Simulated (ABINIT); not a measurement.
## Single-point calculation of ZnO

System: ZnO (4 atoms in the cell).
Method: Kohn-Sham DFT of a periodic cell, RPBE, JTH PAW PBE v2.0, no spin polarisation (ABINIT 10.8.3).

The structure derives from an entry of the Crystallography Open Database.

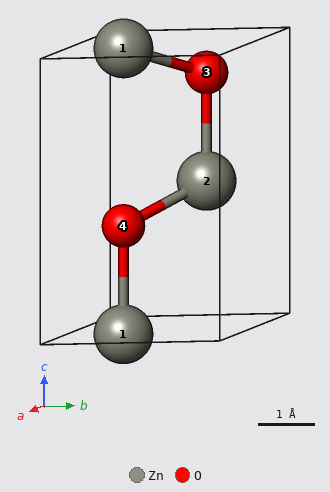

Figure 1. The input geometry (ball-and-stick view of the cell of the calculation, seen slightly off an axis; atoms are numbered from 1 in the order of the input). An atom can appear more than once, as a periodic image.

### Input file
```
pp_dirpath "./"
pseudos "Zn.GGA_PBE-JTH.xml, O.GGA_PBE-JTH.xml"

acell 3.249308 3.249308 5.205709 Angstrom
rprim
     1.0000000000     0.0000000000     0.0000000000
    -0.5000000000     0.8660254038     0.0000000000
     0.0000000000     0.0000000000     1.0000000000
ntypat 2
znucl 30 8
natom 4
typat 1 1 2 2
xred
     0.6666666667     0.3333333333     0.0000000000
     0.3333333333     0.6666666667     0.5000000000
     0.3333333333     0.6666666667     0.8790100000
     0.6666666667     0.3333333333     0.3790100000

ecut 28.0
pawecutdg 50.0
pawxcdev 0

kptopt 1
ngkpt 9 9 5
nshiftk 1
shiftk 0.0 0.0 0.0

ixc 15

nband 22
occopt 3
tsmear 0.00183747

nstep 100
tolvrs 1.0e-9

iomode 3
prtwf 0
prteig 0
prtebands 0
enunit 1
prtden 1
prtvha 1
prtvclmb 1
prtpot 1
```

Launched with:
```bash
abinit run.abi > log 2>&1
```

### What the program printed
```
.Version 10.8.3 of ABINIT
 Symmetries : space group P6_3 m c (#186); Bravais hP (primitive hexag.)
================================================================================
 Values of the parameters that define the memory need of the present run
     intxc =       0    ionmov =       0      iscf =      17    lmnmax =      18
     lnmax =       6     mgfft =      48  mpssoang =       3    mqgrid =    3132
     natom =       4  nloc_mem =       2    nspden =       1   nspinor =       1
    nsppol =       1      nsym =      12    n1xccc =       1    ntypat =       2
    occopt =       3   xclevel =       2
       mpw =        2298          nfft =       43200          nkpt =          36
 PAW method is used; the additional fine FFT grid is defined by:
   mgfftf=        64    nfftf =    102400
================================================================================
================================================================================

--------------------------------------------------------------------------------
------------- Echo of variables that govern the present computation ------------
--------------------------------------------------------------------------------
 -outvars: echo values of preprocessed input variables --------
            acell      6.1403022187E+00  6.1403022187E+00  9.8373643012E+00 Bohr
              amu      6.53900000E+01  1.59994000E+01
             ecut      2.80000000E+01 Hartree
           enunit           1
              ixc          15
         kptrlatt        9    0    0      0    9    0      0    0    5
          kptrlen      4.91868215E+01
            natom           4
            nband          22
            ngfft          30      30      48
          ngfftdg          40      40      64
             nkpt          36
            nstep         100
             nsym          12
           ntypat           2
           occopt           3
        pawecutdg      5.00000000E+01 Hartree
         pawxcdev           0
        prtebands           0
           prteig           0
           prtpot           1
         prtvclmb           1
           prtvha           1
            prtwf           0
            rprim      1.0000000000E+00  0.0000000000E+00  0.0000000000E+00
                      -5.0000000000E-01  8.6602540380E-01  0.0000000000E+00
                       0.0000000000E+00  0.0000000000E+00  1.0000000000E+00
          spgroup         186
           tolvrs      1.00000000E-09
           tsmear      1.83747000E-03 Hartree
            typat      1  1  2  2
           useylm           1
           xangst      1.6246540000E+00  9.3799442426E-01  0.0000000000E+00
                       6.5619490340E-17  1.8759888485E+00  2.6028545000E+00
                       6.5619490340E-17  1.8759888485E+00  4.5758702681E+00
                       1.6246540000E+00  9.3799442426E-01  1.9730157681E+00
            xcart      3.0701511094E+00  1.7725525695E+00  0.0000000000E+00
                       1.2400286527E-16  3.5451051389E+00  4.9186821506E+00
                       1.2400286527E-16  3.5451051389E+00  8.6471415944E+00
                       3.0701511094E+00  1.7725525695E+00  3.7284594438E+00
             xred      6.6666666667E-01  3.3333333333E-01  0.0000000000E+00
                       3.3333333333E-01  6.6666666667E-01  5.0000000000E-01
                       3.3333333333E-01  6.6666666667E-01  8.7901000000E-01
                       6.6666666667E-01  3.3333333333E-01  3.7901000000E-01
            znucl       30.00000    8.00000

================================================================================

 chkinp: Checking input parameters for consistency.

================================================================================
== DATASET  1 ==================================================================

--- !DatasetInfo
iteration_state: {dtset: 1, }
dimensions: {natom: 4, nkpt: 36, mband: 22, nsppol: 1, nspinor: 1, nspden: 1, mpw: 2298, }
cutoff_energies: {ecut:  28.0, pawecutdg:  50.0, }
electrons: {nelect:   3.60000000E+01, charge:   0.00000000E+00, occopt:   3.00000000E+00, tsmear:   1.83747000E-03, }
meta: {optdriver: 0, ionmov: 0, optcell: 0, iscf: 17, paral_kgb: 0, }
...

 Exchange-correlation functional for the present dataset will be:
  GGA: RPBE functional - ixc=15
  Hammer, L. B. Hansen, and J. K. Norskov, PRB 59, 7413 (1999)

 Real(R)+Recip(G) space primitive vectors, cartesian coordinates (Bohr,Bohr^-1):
 R(1)=  6.1403022  0.0000000  0.0000000  G(1)=  0.1628584  0.0940264  0.0000000
 R(2)= -3.0701511  5.3176577  0.0000000  G(2)=  0.0000000  0.1880527  0.0000000
 R(3)=  0.0000000  0.0000000  9.8373643  G(3)=  0.0000000  0.0000000  0.1016532
 Unit cell volume ucvol=  3.2120987E+02 bohr^3
 Angles (23,13,12)=  9.00000000E+01  9.00000000E+01  1.20000000E+02 degrees

 Coarse grid specifications (used for wave-functions):

 getcut: wavevector=  0.0000  0.0000  0.0000  ngfft=  30  30  48
         ecut(hartree)=     28.000   => boxcut(ratio)=   2.04842

 Fine grid specifications (used for densities):

 getcut: wavevector=  0.0000  0.0000  0.0000  ngfft=  40  40  64
         ecut(hartree)=     50.000   => boxcut(ratio)=   2.04386

--- Pseudopotential description ------------------------------------------------
- pspini: atom type   1  psp file is ./Zn.GGA_PBE-JTH.xml
 Pseudopotential format is: paw10
 basis_size (lnmax)=  6 (lmn_size= 18), orbitals=   0   0   1   1   2   2
 Spheres core radius: rc_sph= 2.30769763
 Shapefunction is SIN type: shapef(r)=[sin(pi*r/rshp)/(pi*r/rshp)]**2
 Radius for shape functions =  1.80965103
 Compensation charge density is not taken into account in XC energy/potential

- pspini: atom type   2  psp file is ./O.GGA_PBE-JTH.xml
 Pseudopotential format is: paw10
 basis_size (lnmax)=  4 (lmn_size=  8), orbitals=   0   0   1   1
 Spheres core radius: rc_sph= 1.41465230
 Shapefunction is SIN type: shapef(r)=[sin(pi*r/rshp)/(pi*r/rshp)]**2
 Radius for shape functions =  1.20231231
 Compensation charge density is not taken into account in XC energy/potential

   9.24308564E+02                                ecore*ucvol(ha*bohr**3)
--------------------------------------------------------------------------------

================================================================================

--- !BeginCycle
iteration_state: {dtset: 1, }
solver: {iscf: 17, nstep: 100, nline: 4, wfoptalg: 10, }
tolerances: {tolvrs: 1.00E-09, }
...

     iter   Etot(hartree)      deltaE(h)  residm     nres2
 ETOT  1  -159.00586900144    -1.590E+02 9.720E+00 1.389E+01
 ETOT  2  -160.99618771376    -1.990E+00 6.343E-01 9.302E+01
 ETOT  3  -160.87002301912     1.262E-01 1.479E-01 4.525E+01
 ETOT  4  -160.77366072580     9.636E-02 1.096E-01 8.909E-01
 ETOT  5  -160.86760737335    -9.395E-02 2.875E-02 2.391E+01
 ETOT  6  -160.86607048329     1.537E-03 1.431E-02 2.312E+01
 ETOT  7  -160.84018496671     2.589E-02 9.651E-03 1.226E+01
 ETOT  8  -160.83056591070     9.619E-03 4.044E-03 1.913E-01
 ETOT  9  -160.83129532299    -7.294E-04 4.404E-03 1.189E-01
 ETOT 10  -160.83111805904     1.773E-04 1.267E-03 3.210E-02
 ETOT 11  -160.83128312941    -1.651E-04 8.170E-04 1.197E-01
 ETOT 12  -160.83167034842    -3.872E-04 1.424E-04 3.092E-01
 ETOT 13  -160.83122037668     4.500E-04 2.600E-04 6.102E-03
 ETOT 14  -160.83122217620    -1.800E-06 2.669E-04 2.817E-03
 ETOT 15  -160.83122386956    -1.693E-06 4.217E-05 3.491E-04
 ETOT 16  -160.83122625477    -2.385E-06 4.099E-05 2.564E-04
 ETOT 17  -160.83122698210    -7.273E-07 3.512E-06 2.431E-04
 ETOT 18  -160.83122690933     7.277E-08 1.590E-05 9.718E-05
 ETOT 19  -160.83122715720    -2.479E-07 7.776E-07 4.758E-05
 ETOT 20  -160.83122720996    -5.276E-08 1.836E-06 7.957E-05
 ETOT 21  -160.83122709960     1.104E-07 2.528E-07 2.444E-05
 ETOT 22  -160.83122710683    -7.235E-09 5.622E-07 1.576E-05
 ETOT 23  -160.83122710990    -3.064E-09 1.168E-06 1.479E-05
 ETOT 24  -160.83122710316     6.736E-09 5.705E-07 1.071E-05
 ETOT 25  -160.83122711500    -1.184E-08 3.132E-07 6.772E-06
 ETOT 26  -160.83122710268     1.232E-08 3.600E-07 2.834E-06
 ETOT 27  -160.83122710031     2.371E-09 8.629E-07 1.459E-06
 ETOT 28  -160.83122710399    -3.678E-09 1.123E-07 1.898E-07
 ETOT 29  -160.83122710547    -1.486E-09 5.145E-07 1.542E-07
 ETOT 30  -160.83122710950    -4.029E-09 6.929E-07 1.845E-06
 ETOT 31  -160.83122710879     7.083E-10 3.848E-07 1.769E-06
 ETOT 32  -160.83122711110    -2.303E-09 8.199E-08 4.597E-06
 ETOT 33  -160.83122710874     2.356E-09 1.220E-06 2.368E-06
 ETOT 34  -160.83122710919    -4.494E-10 7.903E-08 2.570E-06
 ETOT 35  -160.83122710880     3.861E-10 6.652E-07 2.166E-06
 ETOT 36  -160.83122710709     1.712E-09 1.499E-07 1.193E-06
 ETOT 37  -160.83122710548     1.612E-09 6.222E-07 4.626E-07
 ETOT 38  -160.83122710618    -6.957E-10 1.298E-07 1.002E-08
 ETOT 39  -160.83122710625    -7.719E-11 7.295E-07 4.367E-08
 ETOT 40  -160.83122710655    -3.006E-10 1.221E-07 2.246E-07
 ETOT 41  -160.83122710623     3.288E-10 9.886E-07 2.591E-08
 ETOT 42  -160.83122710624    -1.245E-11 2.260E-07 3.631E-09
 ETOT 43  -160.83122710623     4.007E-12 1.003E-06 2.086E-09
 ETOT 44  -160.83122710623     1.648E-12 2.519E-07 6.677E-11

 At SCF step   44       nres2   =  6.68E-11 < tolvrs=  1.00E-09 =>converged.

 Cartesian components of stress tensor (hartree/bohr^3)
  sigma(1 1)= -2.77209617E-04  sigma(3 2)=  0.00000000E+00
  sigma(2 2)= -2.77209618E-04  sigma(3 1)=  0.00000000E+00
  sigma(3 3)= -3.35558076E-04  sigma(2 1)=  0.00000000E+00

--- !ResultsGS
iteration_state: {dtset: 1, }
comment   : Summary of ground state results
lattice_vectors:
- [  6.1403022,   0.0000000,   0.0000000, ]
- [ -3.0701511,   5.3176577,   0.0000000, ]
- [  0.0000000,   0.0000000,   9.8373643, ]
lattice_lengths: [   6.14030,    6.14030,    9.83736, ]
lattice_angles: [ 90.000,  90.000, 120.000, ] # degrees, (23, 13, 12)
lattice_volume:   3.2120987E+02
convergence: {deltae:  1.648E-12, res2:  6.677E-11, residm:  2.519E-07, diffor: null, }
etotal    :  -1.60831227E+02
entropy   :   0.00000000E+00
fermie    :   2.48883296E-01
cartesian_stress_tensor: # hartree/bohr^3
- [ -2.77209617E-04,   0.00000000E+00,   0.00000000E+00, ]
- [  0.00000000E+00,  -2.77209618E-04,   0.00000000E+00, ]
- [  0.00000000E+00,   0.00000000E+00,  -3.35558076E-04, ]
pressure_GPa:   8.7280E+00
xred      :
- [  6.6667E-01,   3.3333E-01,   0.0000E+00, Zn]
- [  3.3333E-01,   6.6667E-01,   5.0000E-01, Zn]
- [  3.3333E-01,   6.6667E-01,   8.7901E-01,  O]
- [  6.6667E-01,   3.3333E-01,   3.7901E-01,  O]
cartesian_forces: # hartree/bohr
- [ -3.50815986E-28,  -2.02543704E-28,  -1.51724965E-03, ]
- [  3.50815986E-28,   2.02543704E-28,  -1.51724965E-03, ]
- [ -0.00000000E+00,  -0.00000000E+00,   1.51724965E-03, ]
- [ -0.00000000E+00,  -0.00000000E+00,   1.51724965E-03, ]
force_length_stats: {min:   1.51724965E-03, max:   1.51724965E-03, mean:   1.51724965E-03, }
...

 Integrated electronic density in atomic spheres:
 ------------------------------------------------
 Atom  Sphere_radius  Integrated_density
    1        2.30770         10.88374623
    2        2.30770         10.88374623
    3        1.41465          4.54747807
    4        1.41465          4.54747807

================================================================================

 ----iterations are completed or convergence reached----

 Mean square residual over all n,k,spin=   31.900E-11; max=  25.194E-08
 reduced coordinates (array xred) for    4 atoms
       0.666666666667      0.333333333333      0.000000000000
       0.333333333333      0.666666666667      0.500000000000
       0.333333333333      0.666666666667      0.879010000000
       0.666666666667      0.333333333333      0.379010000000
 rms dE/dt=  8.6189E-03; max dE/dt=  1.4649E-02; dE/dt below (all hartree)
    1       0.000000000000      0.000000000000      0.014648626682
    2      -0.000000000000      0.000000000000      0.014648626682
    3       0.000000000000      0.000000000000     -0.015202848441
    4       0.000000000000      0.000000000000     -0.015202848441

 cartesian coordinates (angstrom) at end:
    1      1.62465400000000     0.93799442425686     0.00000000000000
    2      0.00000000000000     1.87598884851371     2.60285450000000
    3      0.00000000000000     1.87598884851371     4.57587026809000
    4      1.62465400000000     0.93799442425686     1.97301576809000

 cartesian forces (hartree/bohr) at end:
    1     -0.00000000000000    -0.00000000000000    -0.00151724965192
    2      0.00000000000000     0.00000000000000    -0.00151724965192
    3     -0.00000000000000    -0.00000000000000     0.00151724965192
    4     -0.00000000000000    -0.00000000000000     0.00151724965192
 frms,max,avg= 8.7598449E-04 1.5172497E-03   0.000E+00  0.000E+00  2.817E-05 h/b

 cartesian forces (eV/Angstrom) at end:
    1     -0.00000000000000    -0.00000000000000    -0.07802011403222
    2      0.00000000000000     0.00000000000000    -0.07802011403222
    3     -0.00000000000000    -0.00000000000000     0.07802011403222
    4     -0.00000000000000    -0.00000000000000     0.07802011403222
 frms,max,avg= 4.5044934E-02 7.8020114E-02   0.000E+00  0.000E+00  1.449E-03 e/A
 length scales=  6.140302218721  6.140302218721  9.837364301173 bohr
              =  3.249308000000  3.249308000000  5.205709000000 angstroms
 Fermi (or HOMO) energy (eV) =   6.77246   Average Vxc (eV)= -10.02929
 Eigenvalues (   eV  ) for nkpt=  36  k points:
 kpt#   1, nband= 22, wtk=  0.00247, kpt=  0.0000  0.0000  0.0000 (reduced coord)
 -11.87126  -11.15720    0.59249    0.59249    0.63207    0.71357    0.79053    0.79053
   1.76107    1.76107    1.97480    1.97480    2.24492    5.47817    5.47817    6.21541
   6.28616    6.28616    7.17792   11.60002   14.67033   19.23663
 prteigrs : prtvol=0 or 1, do not print more k-points.

--- !EnergyTerms
iteration_state     : {dtset: 1, }
comment             : Components of total free energy in Hartree
kinetic             :  2.84297967713992E+01
hartree             :  4.05753526543637E+01
xc                  : -9.40428246109207E+00
Ewald energy        : -1.08873348688041E+02
psp_core            :  2.87758457173554E+00
local_psp           : -1.49486527426894E+02
PAW spherical_terms :  3.50501926797224E+01
internal            : -1.60831231898806E+02
'-kT*entropy'       : -5.77064563987057E-08
total_energy        : -1.60831231956513E+02
total_energy_eV     : -4.37644077318563E+03
...

--- !EnergyTermsDC
iteration_state     : {dtset: 1, }
comment             : '"Double-counting" decomposition of free energy'
band_energy         :  1.16727031298289E+00
Ewald energy        : -1.08873348688041E+02
psp_core            :  2.87758457173554E+00
xc_dc               : -3.80785858881798E+01
PAW spherical_terms : -1.79241473570238E+01
internal            : -1.60831227048526E+02
'-kT*entropy'       : -5.77064563987057E-08
total_energy_dc     : -1.60831227106232E+02
total_energy_dc_eV  : -4.37644064120278E+03
...

--- !EnergyTermsWithPAWCore
iteration_state     : {dtset: 1, }
comment             : 'Components of total free energy, including PAW core contributions'
Total energy        : -3.74322205831080E+03
Total energy DC     : -3.74322205346052E+03
Total energy (eV)   : -1.01858261233171E+05
Total energy DC (eV): -1.01858261101188E+05
...

 Cartesian components of stress tensor (hartree/bohr^3)
  sigma(1 1)= -2.77209617E-04  sigma(3 2)=  0.00000000E+00
  sigma(2 2)= -2.77209618E-04  sigma(3 1)=  0.00000000E+00
  sigma(3 3)= -3.35558076E-04  sigma(2 1)=  0.00000000E+00

-Cartesian components of stress tensor (GPa)         [Pressure=  8.7280E+00 GPa]
- sigma(1 1)= -8.15578852E+00  sigma(3 2)=  0.00000000E+00
- sigma(2 2)= -8.15578853E+00  sigma(3 1)=  0.00000000E+00
- sigma(3 3)= -9.87245944E+00  sigma(2 1)=  0.00000000E+00

== END DATASET(S) ==============================================================
================================================================================

 -outvars: echo values of variables after computation  --------
            acell      6.1403022187E+00  6.1403022187E+00  9.8373643012E+00 Bohr
           etotal     -1.6083122711E+02
            fcart     -3.5081598622E-28 -2.0254370407E-28 -1.5172496519E-03
                       3.5081598622E-28  2.0254370407E-28 -1.5172496519E-03
                      -0.0000000000E+00 -0.0000000000E+00  1.5172496519E-03
                      -0.0000000000E+00 -0.0000000000E+00  1.5172496519E-03
            rprim      1.0000000000E+00  0.0000000000E+00  0.0000000000E+00
                      -5.0000000000E-01  8.6602540380E-01  0.0000000000E+00
                       0.0000000000E+00  0.0000000000E+00  1.0000000000E+00
           strten     -2.7720961744E-04 -2.7720961775E-04 -3.3555807594E-04
                       0.0000000000E+00  0.0000000000E+00  0.0000000000E+00
           xangst      1.6246540000E+00  9.3799442426E-01  0.0000000000E+00
                       6.5619490340E-17  1.8759888485E+00  2.6028545000E+00
                       6.5619490340E-17  1.8759888485E+00  4.5758702681E+00
                       1.6246540000E+00  9.3799442426E-01  1.9730157681E+00
             xred      6.6666666667E-01  3.3333333333E-01  0.0000000000E+00
                       3.3333333333E-01  6.6666666667E-01  5.0000000000E-01
                       3.3333333333E-01  6.6666666667E-01  8.7901000000E-01
                       6.6666666667E-01  3.3333333333E-01  3.7901000000E-01
 Calculation completed.
```

### Key numbers

| quantity | value |
| --- | --- |
| outcome | converged |
| space group (tolerance 0.01 Å) | P6₃mc (186) |
| electrons treated | 36 |
| free energy | −4376.4406 eV |
| Fermi energy | 6.772 eV |
| gap on the k-point mesh | 0.89 eV |
| pressure | 8.73 GPa |
| largest force (length of the vector) | 0.078 eV/Å |
| hardware | 1 thread of Arm Neoverse V2, 24 GiB of memory available, shared host |
| wall time | 3 min |
| peak memory | 0.17 GiB |

The cell is under a pressure of 8.7 GPa at this level, so it is not at its equilibrium volume.
